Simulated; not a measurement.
**Geometry relaxation of MgF2**

MgF2 (P4₂/mnm, 6 atoms in the cell), computed with DFT, r2SCAN, plane-wave PAW, default files, scalar-relativistic, no spin polarisation.

The structure derives from an entry of the Crystallography Open Database. It belongs to a series of runs on one base structure; here: functional r2SCAN, ions relaxed at fixed cell.

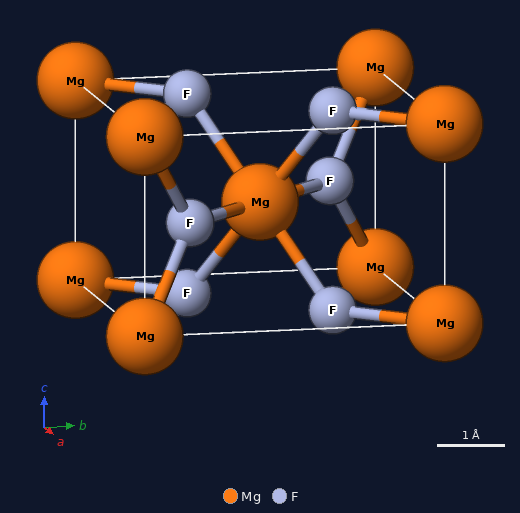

Fig. 1: The structure as given in the input (ball-and-stick view of the cell of the calculation, seen slightly off an axis). Near neighbours in the crystal (not all of them lie inside the picture): Mg has 6 F at 1.98 to 2.00 Å; F has 3 Mg at 1.98 to 2.00 Å.

Input file
```yaml
crystal:
  lattice:
    - [4.625, 0.0, 0.0]
    - [0.0, 4.625, 0.0]
    - [0.0, 0.0, 3.052]
  atoms:
    - { symbol: Mg, position: [0.0, 0.0, 0.0] }
    - { symbol: Mg, position: [0.5, 0.5, 0.5] }
    - { symbol: F, position: [0.303, 0.303, 0.0] }
    - { symbol: F, position: [0.197, 0.803, 0.5] }
    - { symbol: F, position: [0.697, 0.697, 0.0] }
    - { symbol: F, position: [0.803, 0.197, 0.5] }
kpoints:
  mp_grid: { grid: [7, 7, 11] }
scf:
  occupations: { method: fermi_dirac, width: 0.01 }
hamiltonian:
  xc: r2scan
  pseudopotentials: { kind: paw }
output:
  forces: true
  stress: true
  populations: true
  efg: { quadrupole_moments_barn: { Mg: 0.1994 }, contact_densities: true }
  write_density: true
  write_potential: true
  elf: true
  volumetric_format: npy
relax:
  f_tol: 0.02
  max_steps: 60
```

Run on 1 thread of Arm Neoverse V2, 24 GiB of memory available, shared host.

Launched with:
```bash
dft run input.yaml --threads 1 --pin off --max-ram 3072MiB --backend cpu --events-out ev --progress --plain --runs-dir out
```

What the program printed
```
Warning: output.stress: scf.convergence.dr2_threshold = 1e-7 eV (the SCF's general default) is looser than the 6e-10 eV advised for a printed stress (1e-10 eV for each atom of the cell: 6). What an SCF threshold leaves in a stress goes as its square root, and in the free energy as the threshold itself, and one threshold admits the most on a small cell: of the crystals measured, under no hybrid functional and no lock of the moments, on runs that ended without the residual-converged pass, on stresses that held no estimate of that error, the worst erred by over 100 MPa in a component at 1e-7 eV an atom and by under 5 at 1e-10. Every solve of this run answers to scf.convergence.dr2_threshold, and the tensor of one is reported: a single SCF on the reported geometry and on this run's grids (its basis.xc_grid and basis.ecutrho_ratio typed), with scf.convergence.dr2_threshold at 6e-10 eV or tighter, prints it and tightens no other solve. Else set scf.convergence.dr2_threshold to 6e-10 eV or tighter. The threshold is an SCF's pass mark: one that does not reach it within its budget of iterations ends unconverged, or closes short of it on a stop that the run arms, and scf.convergence.dr2_threshold's page says what that costs each kind of run
Engine: dft, aarch64-unknown-linux-gnu
Pseudopotentials: kind: paw
Pseudopotential: Mg, paw, valence charge 10, recommended cutoff 500 eV (meta_gga), Mg.paw
Pseudopotential: F, paw, valence charge 7, recommended cutoff 500 eV (meta_gga), F.paw
Functional definition: r2SCAN
  parameter k0 = 0.174
  parameter k1 = 0.065
  parameter a1 = 4.9479
  exchange = r2scan_x(k0 = k0, k1 = k1, a1 = a1)
  correlation = r2scan_c
Crystal: 6 atoms, lattice volume = 65.284 Å³
Basis set: ecut = 500 eV, 1679 PW (Γ), exchange–correlation on 144×144×96 points (64 copies of the dense FFT grid, shifted against one another)
Bands: 30, of which v1, the nominal top of the filled ones, is band 24 counted from 1 (23 counted from 0)
Symmetry: 16 space group operations
Space group: P42/mnm (ITA 136), of the structure as read, at distance tolerance 4.0e-5 Å
k-points: 60 of 539
Non-local potential: Mg, projectors of the file, l = 0: 3, l = 1: 2, l = 2: 1
Non-local potential: F, projectors of the file, l = 0: 2, l = 1: 2, l = 2: 1
PAW form: soft (Blöchl's): semilocal exchange-correlation on the pseudo side does not see the compensation charge
PAW frozen core: Mg, regenerated for the run's functional (the file was generated under x = pbe(κ = 0.804, μ = 0.2195149727645171), c = pbe(β = 0.06672455060314922))
PAW frozen core: F, regenerated for the run's functional (the file was generated under x = pbe(κ = 0.804, μ = 0.2195149727645171), c = pbe(β = 0.06672455060314922))
PAW one-centre angular grid: Mg, 302 points (default); XC on 224 Gauss nodes
PAW one-centre angular grid: F, 302 points (default); XC on 160 Gauss nodes
Initial density: superposition of atomic densities (neutral atoms: chi_scale 0, normalization atom), corrected by the library's trained network
Initial wavefunctions: pseudopotential atomic-orbital guess
Functional: x = r2scan, c = r2scan; τ floored in thin density (d = 2e-4 eV/Å³)
SCF iter   1: F=—  HF=-7103.123136 eV  |F-HF|=—  |Δ(HF+E_count)|=         —  Δρ=8.86e-3  dr2=3.26e-2  dr2_τ=1.43e-1  ethr=1.77e-3  ⟨swp⟩=6.1  Hψ=8517  notcnv=0
preconditioner: auto → Resta (q_TF=auto, 2.592 Å⁻¹)  ε∞=2.5  [insulator: Δε(μ)=8.206 eV  Ē_g=21.298 eV  σ=0.010 eV  W_gap=1.00  n_scr=18 (ndim 8)  ℏωp=26.0 eV  f_vac=0.092  D(μ)=0.00/eV (n_scr^D=0)  ε∞_Penn≈2.5]
SCF iter   2: F=—  HF=-7103.246485 eV  |F-HF|=—  |Δ(HF+E_count)|=   1.23e-1  Δρ=4.04e-3  dr2=4.41e-3  dr2_τ=8.40e-4  ethr=6.80e-5  ⟨swp⟩=3.0  Hψ=4122  notcnv=0  defer=99
SCF iter   3: F=—  HF=-7103.246710 eV  |F-HF|=—  |Δ(HF+E_count)|=   2.25e-4  Δρ=1.18e-3  dr2=5.86e-4  dr2_τ=7.28e-5  ethr=9.19e-6  ⟨swp⟩=3.0  Hψ=2561  notcnv=0  defer=99
SCF iter   4: F=—  HF=-7103.246651 eV  |F-HF|=—  |Δ(HF+E_count)|=   5.88e-5  Δρ=3.22e-4  dr2=2.41e-5  dr2_τ=5.09e-6  ethr=1.22e-6  ⟨swp⟩=2.1  Hψ=2741  notcnv=0  defer=99
iter 5 did not close the SCF: its close was put off for the readings that it lacked (scf_convergence_deferred on its scf_iter line)
SCF iter   5: F=-7103.246652 eV  HF=-7103.246651 eV  |F-HF|=8.20e-7  |Δ(HF+E_count)|=   3.27e-7  Δρ=5.38e-5  dr2=8.49e-7  dr2_τ=3.28e-7  ethr=5.03e-8  ⟨swp⟩=2.0  Hψ=2548  notcnv=0  defer=99
SCF iter   6: F=-7103.246652 eV  HF=-7103.246652 eV  |F-HF|=1.68e-8  |Δ(HF+E_count)|=   9.09e-7  Δρ=7.21e-6  dr2=9.48e-9  dr2_τ=5.19e-9  ethr=1.77e-9  ⟨swp⟩=6.3  Hψ=11611  notcnv=0
SCF 1 converged in 6 iterations: F = -7103.246652 eV  dr2 = 9.48e-9
  greatest PAW one-centre occupation: 1.000 electrons in one spin orbital (limit 2), on the Mg atom at site 1 (counted from 0), in its partial waves of l = 0
relax step   1: F+E_penalty+E_count = -7103.24665194 eV  Δ(F+E_penalty+E_count) = +0.000e0 eV  max|allowed force component| = 2.485e-3 eV/Å  Δτ_max = 0.0000 Å  (6 SCF iters, dr2 threshold 1.00e-5 eV, accepted)
Initial density: handed on by an earlier stage of this run
Initial wavefunctions: those handed on with the density
iter 1 solved again at ethr=1.98e-11 eV; its pass at ethr=3.10e-3 eV (dr2=9.48e-9 eV) is discarded
SCF iter   1: F=—  HF=-7103.246652 eV  |F-HF|=—  |Δ(HF+E_count)|=         —  Δρ=7.21e-6  dr2=9.48e-9  dr2_τ=5.19e-9  ethr=1.98e-11  ⟨swp⟩=1.0  Hψ=5077  notcnv=0  defer=98
preconditioner: auto → Resta (q_TF=auto, 2.592 Å⁻¹)  ε∞=2.5  [insulator: Δε(μ)=8.046 eV  Ē_g=21.075 eV  σ=0.010 eV  W_gap=1.00  n_scr=18 (ndim 8)  ℏωp=26.0 eV  f_vac=0.101  D(μ)=0.00/eV (n_scr^D=0)  ε∞_Penn≈2.5]
SCF iter   2: F=-7103.246652 eV  HF=-7103.246652 eV  |F-HF|=2.10e-9  |Δ(HF+E_count)|=   1.62e-8  Δρ=3.62e-6  dr2=3.31e-9  dr2_τ=8.35e-10  ethr=1.98e-11  ⟨swp⟩=7.0  Hψ=8904  notcnv=0
SCF 2 converged in 2 iterations: F = -7103.246652 eV  dr2 = 3.31e-9
relax step   2: F+E_penalty+E_count = -7103.24665194 eV  Δ(F+E_penalty+E_count) = -1.486e-9 eV  max|allowed force component| = 2.482e-3 eV/Å  Δτ_max = 0.0000 Å  (2 SCF iters, accepted)
NSCF: frozen V_eff on 60 k-points
the band table was solved once a step of the walk had ended and its energy, with any forces and stress, was formed, with the checks that follow a solve (8308 applications of the Hamiltonian). They found nothing against the state; the energy, forces and stress were not computed again (output.eigenvalues in the input reference)
iter 1 solved again at ethr=6.90e-12 eV; its pass at ethr=3.10e-3 eV (dr2=3.31e-9 eV) is discarded
SCF iter   1: F=—  HF=-7103.246652 eV  |F-HF|=—  |Δ(HF+E_count)|=         —  Δρ=3.62e-6  dr2=3.31e-9  dr2_τ=8.35e-10  ethr=6.90e-12  ⟨swp⟩=1.0  Hψ=6772  notcnv=0
preconditioner: auto → Resta (q_TF=auto, 2.592 Å⁻¹)  ε∞=2.5  [insulator: Δε(μ)=8.046 eV  Ē_g=21.074 eV  σ=0.010 eV  W_gap=1.00  n_scr=18 (ndim 8)  ℏωp=26.0 eV  f_vac=0.101  D(μ)=0.00/eV (n_scr^D=0)  ε∞_Penn≈2.5]
SCF iter   2: F=-7103.246652 eV  HF=-7103.246652 eV  |F-HF|=7.59e-10  |Δ(HF+E_count)|=   1.61e-9  Δρ=2.10e-6  dr2=1.10e-9  dr2_τ=2.80e-10  ethr=6.90e-12  ⟨swp⟩=6.0  Hψ=8421  notcnv=0
SCF 3 converged in 2 iterations: F = -7103.246652 eV  dr2 = 1.10e-9
```

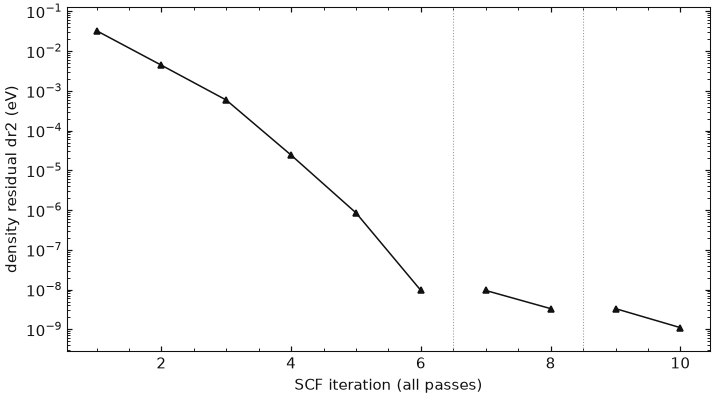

Fig. 2: Convergence of the self-consistent field: density residual dr2 against the SCF iteration. Dotted lines part the SCF passes that the log prints in full.

```
NSCF: frozen V_eff on 60 k-points
the band table was solved once a step of the walk had ended and its energy, with any forces and stress, was formed, with the checks that follow a solve (7118 applications of the Hamiltonian). They found nothing against the state; the energy, forces and stress were not computed again (output.eigenvalues in the input reference)
SCF converged after 2 iterations
Free energy (F): -7103.246652 eV
Harris-Foulkes:  -7103.246652 eV  (|F-HF|=7.59e-10)
Internal energy: -7103.246652 eV  (E = F + TS)
E sigma→0 (E₀):  -7103.246652 eV
Fermi energy:    5.799435 eV
--- Per-component energies (eV) ---
  E_band       = -877.344618
  E_kinetic    = 992.583977
  E_local      = -5317.290572  (includes V_loc(G=0)·N_el)
  E_nonlocal   = 481.986633
  E_hartree    = 1920.203111
  E_xc         = -375.286977
  E_vxc        = -549.794943  (∫ρ·V_xc dr)
  E_paw        = -1405.704271  (= ΣΔE_a)
  E_vpaw       = -365.280741  (= ΣTr[D̂ρ^β])
  E_aug_tail   = 0.004252  (compensation charges beyond the density's cutoff)
  E_vtau       = 40.040204  (kinetic-family band-sum trace: ∫τ·v_τ [+ j·A + Jᵃ·Aᵃ] dr)
  E_ewald      = -3399.564823
  E_core_change = -0.177982  (= ΣΔE_core)
  E_smearing   = -0.000000  (= −TS)
  E_closure    = -0.000000  (closes the sum)
  Σ components = -7103.246652   (vs F -7103.246652, Δ=0.00e0)
--- Forces (eV/Å), atoms counted from 1 ---
  atom   1  Mg     0.00000000    -0.00000000     0.00000000
  atom   2  Mg     0.00000000     0.00000000     0.00000000
  atom   3  F      0.00247940     0.00247940     0.00000000
  atom   4  F     -0.00247940     0.00247940     0.00000000
  atom   5  F     -0.00247940    -0.00247940     0.00000000
  atom   6  F      0.00247940    -0.00247940     0.00000000
  max |Σ_I F_I| component: 4.34e-19 eV/Å
--- Stress (GPa, compression-positive) ---
       -0.280678       0.000000       0.000000
        0.000000      -0.280678       0.000000
        0.000000       0.000000      -0.491731
  P = ⅓ Tr σ = -0.3510 GPa (-3.510 kbar)
--- PAW observables at the nuclei: V_zz in 10²¹ V/m², potentials from the cell's mean, atoms counted from 1 ---
  atom   1  Mg V_zz =    +0.709569   η = 0.2160   by run symmetry: allowed   C_q = +3.4212 MHz
            electrostatic potential = -1101.234197 V   contact ρ = 7780.993515 e/Å³
  atom   2  Mg V_zz =    +0.709569   η = 0.2160   by run symmetry: allowed   C_q = +3.4212 MHz
            electrostatic potential = -1101.234197 V   contact ρ = 7780.993515 e/Å³
  atom   3  F  V_zz =    -4.732939   η = 0.3056   by run symmetry: allowed
            electrostatic potential = -736.296970 V   contact ρ = 3118.488853 e/Å³
  atom   4  F  V_zz =    -4.732939   η = 0.3056   by run symmetry: allowed
            electrostatic potential = -736.296970 V   contact ρ = 3118.488853 e/Å³
  atom   5  F  V_zz =    -4.732939   η = 0.3056   by run symmetry: allowed
            electrostatic potential = -736.296970 V   contact ρ = 3118.488853 e/Å³
  atom   6  F  V_zz =    -4.732939   η = 0.3056   by run symmetry: allowed
            electrostatic potential = -736.296970 V   contact ρ = 3118.488853 e/Å³
--- Band table (eV; the first three rows and the last of 60) ---
  k-point 0: bands = ["-71.4421", "-71.4413", "-36.5785", "-36.5785", "-36.5490", "-36.5490", "-36.5450", "-36.5413", "-20.0751", "-19.2677", "-19.2677", "-19.2106", "-2.2379", "-0.7220", "-0.2911", "-0.2911", "-0.1122", "-0.0819", "0.5582", "0.5582", "1.0642", "1.4618", "1.4618", "1.7762", "9.8220", "15.0687", "15.0687", "16.6075", "17.1954", "18.9189"]
  k-point 1: bands = ["-71.4420", "-71.4411", "-36.5775", "-36.5775", "-36.5489", "-36.5489", "-36.5485", "-36.5450", "-20.0447", "-19.2634", "-19.2634", "-19.2134", "-2.1857", "-0.6660", "-0.2651", "-0.2651", "-0.1915", "-0.1100", "0.4853", "0.4853", "0.9095", "1.4338", "1.4338", "1.7359", "10.0735", "15.2635", "15.2635", "16.7292", "17.2114", "18.8890"]
  k-point 2: bands = ["-71.4415", "-71.4407", "-36.5746", "-36.5746", "-36.5579", "-36.5549", "-36.5488", "-36.5488", "-19.9587", "-19.2518", "-19.2518", "-19.2254", "-2.0365", "-0.5030", "-0.3906", "-0.2015", "-0.2004", "-0.2004", "0.3078", "0.3078", "0.5205", "1.3520", "1.3520", "1.6144", "10.7581", "15.7965", "15.7965", "16.9378", "17.2669", "18.8238"]
  k-point 59: bands = ["-71.4396", "-71.4396", "-36.5878", "-36.5875", "-36.5644", "-36.5643", "-36.5496", "-36.5493", "-19.4281", "-19.4186", "-19.2591", "-19.2535", "-1.8970", "-1.8671", "-1.1853", "-1.1800", "0.1161", "0.3092", "0.4019", "0.5546", "1.1218", "1.1417", "1.2726", "1.2838", "15.6597", "16.0594", "16.2638", "16.5569", "17.5696", "17.6463"]
--- Relaxed structure (2 steps of the walk, 2 accepted, 0 SCFs on fresh bases) ---
  F+E_penalty+E_count = -7103.24665194 eV   max|allowed force component| = 2.482e-3 eV/Å
  atoms:
    - { symbol: Mg, position: [0.0, 0.0, 0.0] }
    - { symbol: Mg, position: [0.5, 0.5, 0.49999999999999994] }
    - { symbol: F, position: [0.30300000000000005, 0.30300000000000005, 0.0] }
    - { symbol: F, position: [0.19700000000000004, 0.803, 0.49999999999999994] }
    - { symbol: F, position: [0.697, 0.697, 0.0] }
    - { symbol: F, position: [0.803, 0.19700000000000004, 0.49999999999999994] }
--- Löwdin populations: 6 sites ---
  site symbol       q [e]
     0     Mg      8.3237
     1     Mg      8.3237
     2      F      7.7921
     3      F      7.7921
     4      F      7.7921
     5      F      7.7921
  spilling = 0.003839 (of n_electrons = 48.000000)
```

File populations.tsv
```
# site	symbol	l	j	q
# orbitals = lowdin
# n_electrons = 48.000000
# spilling = 0.003839
0	Mg	0_2S	-	1.997948
0	Mg	0_3S	-	0.326099
0	Mg	1_2P	-	5.999702
1	Mg	0_2S	-	1.997948
1	Mg	0_3S	-	0.326099
1	Mg	1_2P	-	5.999702
2	F	0_2S	-	1.926171
2	F	1_2P	-	5.865885
3	F	0_2S	-	1.926171
3	F	1_2P	-	5.865885
4	F	0_2S	-	1.926171
4	F	1_2P	-	5.865885
5	F	0_2S	-	1.926171
5	F	1_2P	-	5.865885
```

File rho_z.tsv
```
# z_ang	rho[e/angstrom^3]
# format = dft-planar-average/11
# lattice	4.625000000	0.000000000	0.000000000
# lattice	0.000000000	4.625000000	0.000000000
# lattice	0.000000000	0.000000000	3.052000000
# sites	6
# site	12	0.000000000	0.000000000	0.000000000
# site	12	2.312500000	2.312500000	1.526000000
# site	9	1.401375000	1.401375000	0.000000000
# site	9	0.911125000	3.713875000	1.526000000
# site	9	3.223625000	3.223625000	0.000000000
# site	9	3.713875000	0.911125000	1.526000000
0.000000	1.457577e0
0.127167	1.323350e0
0.254333	9.947588e-1
0.381500	6.351119e-1
0.508667	3.760742e-1
0.635833	2.472785e-1
0.763000	2.122388e-1
0.890167	2.472785e-1
1.017333	3.760742e-1
1.144500	6.351119e-1
1.271667	9.947588e-1
1.398833	1.323350e0
1.526000	1.457577e0
1.653167	1.323350e0
1.780333	9.947588e-1
1.907500	6.351119e-1
2.034667	3.760742e-1
2.161833	2.472785e-1
2.289000	2.122388e-1
2.416167	2.472785e-1
2.543333	3.760742e-1
2.670500	6.351119e-1
2.797667	9.947588e-1
2.924833	1.323350e0
```

File v_z.tsv
```
# z_ang	v_es[eV]	v_tot[eV]
# format = dft-planar-average/11
# xc	r2scan
# density_cutoff_ev	2000
# datasets	Mg=:simpson_from_first_knot:soft:shift=0	F=:simpson_from_first_knot:soft:shift=0
# lattice	4.625000000	0.000000000	0.000000000
# lattice	0.000000000	4.625000000	0.000000000
# lattice	0.000000000	0.000000000	3.052000000
# sites	6
# site	12	0.000000000	0.000000000	0.000000000
# site	12	2.312500000	2.312500000	1.526000000
# site	9	1.401375000	1.401375000	0.000000000
# site	9	0.911125000	3.713875000	1.526000000
# site	9	3.223625000	3.223625000	0.000000000
# site	9	3.713875000	0.911125000	1.526000000
0.000000	-1.371834e0	-1.243693e1
0.127167	-9.344412e-1	-1.191470e1
0.254333	3.557939e-1	-1.023677e1
0.381500	2.243970e0	-7.660805e0
0.508667	4.298126e0	-4.915902e0
0.635833	6.025158e0	-2.707495e0
0.763000	6.739236e0	-1.817845e0
0.890167	6.025158e0	-2.707495e0
1.017333	4.298126e0	-4.915902e0
1.144500	2.243970e0	-7.660805e0
1.271667	3.557939e-1	-1.023677e1
1.398833	-9.344412e-1	-1.191470e1
1.526000	-1.371834e0	-1.243693e1
1.653167	-9.344412e-1	-1.191470e1
1.780333	3.557939e-1	-1.023677e1
1.907500	2.243970e0	-7.660805e0
2.034667	4.298126e0	-4.915902e0
2.161833	6.025158e0	-2.707495e0
2.289000	6.739236e0	-1.817845e0
2.416167	6.025158e0	-2.707495e0
2.543333	4.298126e0	-4.915902e0
2.670500	2.243970e0	-7.660805e0
2.797667	3.557939e-1	-1.023677e1
2.924833	-9.344412e-1	-1.191470e1
```

Trajectory as extended XYZ (Å, eV, eV/Å), 2 frames, from step=1 to step=2
```
6
Lattice="4.6250 0.0000 0.0000 0.0000 4.6250 0.0000 0.0000 0.0000 3.0520" Properties=species:S:1:pos:R:3:forces:R:3 step=1 energy=-7103.24665
Mg    0.0000    0.0000    0.0000    0.0000   0.0000   0.0000
Mg    2.3125    2.3125    1.5260    0.0000   0.0000   0.0000
F     1.4014    1.4014    0.0000    0.0025   0.0025   0.0000
F     0.9111    3.7139    1.5260   -0.0025   0.0025   0.0000
F     3.2236    3.2236    0.0000   -0.0025  -0.0025   0.0000
F     3.7139    0.9111    1.5260    0.0025  -0.0025   0.0000
6
Lattice="4.6250 0.0000 0.0000 0.0000 4.6250 0.0000 0.0000 0.0000 3.0520" Properties=species:S:1:pos:R:3:forces:R:3 step=2 energy=-7103.24665
Mg    0.0000    0.0000    0.0000    0.0000   0.0000   0.0000
Mg    2.3125    2.3125    1.5260    0.0000   0.0000   0.0000
F     1.4014    1.4014    0.0000    0.0025   0.0025   0.0000
F     0.9111    3.7139    1.5260   -0.0025   0.0025   0.0000
F     3.2236    3.2236    0.0000   -0.0025  -0.0025   0.0000
F     3.7139    0.9111    1.5260    0.0025  -0.0025   0.0000
```

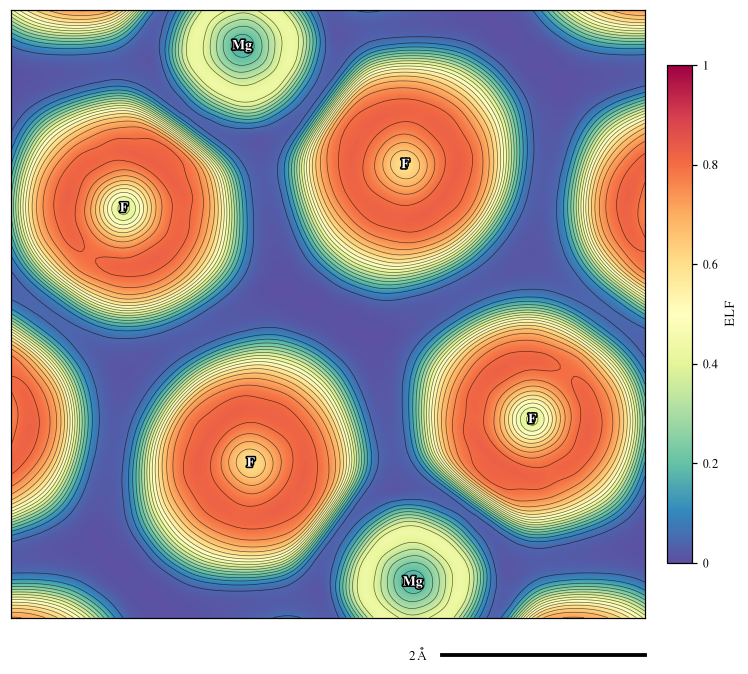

Fig. 3: Electron localisation function on the (111) plane of the conventional cell. Mg–F (1.98 Å): the ELF is about 0.20 at the midpoint (a closed-shell, largely ionic contact). Core electrons are frozen (PAW), so the fields are smoothed inside the atomic spheres.

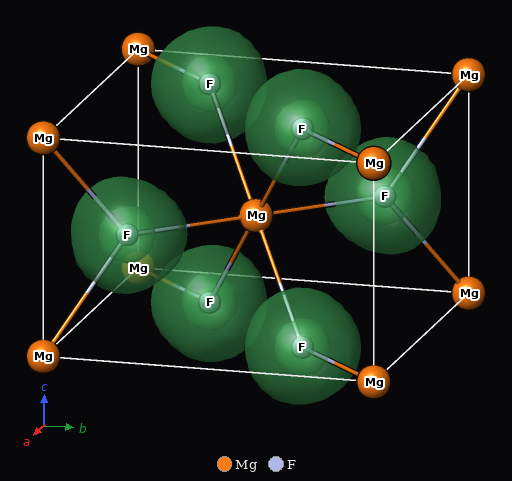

Fig. 4: Isosurface of the electron localisation function at 0.75 (green), seen slightly off an axis. Only the valence region is drawn (cores and ρ < 0.01 e/Å³ removed). Sticks mark near contacts. The outline is the cell set on symmetry axes. Values along the shortest contacts:

Summary

- outcome: converged
- space group (tolerance 0.01 Å): P4₂/mnm (136)
- electrons treated: 48
- free energy: −7103.2467 eV
- Fermi energy: 5.799 eV
- gap on the k-point mesh: 8.05 eV
- pressure: −0.35 GPa
- final volume: 65.28 Å³
- field gradient V_zz (10²¹ V/m²): Mg 0.71, Mg 0.71, F −4.73, F −4.73, F −4.73, F −4.73
- largest force (length of the vector) at the end: 0.004 eV/Å
- final cell: a = 4.625 Å, b = 4.625 Å, c = 3.052 Å, α = 90.00°, β = 90.00°, γ = 90.00°
- wall time: 38 s
- peak memory: 0.58 GiB

Warnings of the run: the SCF threshold is looser than advised for the printed stress.
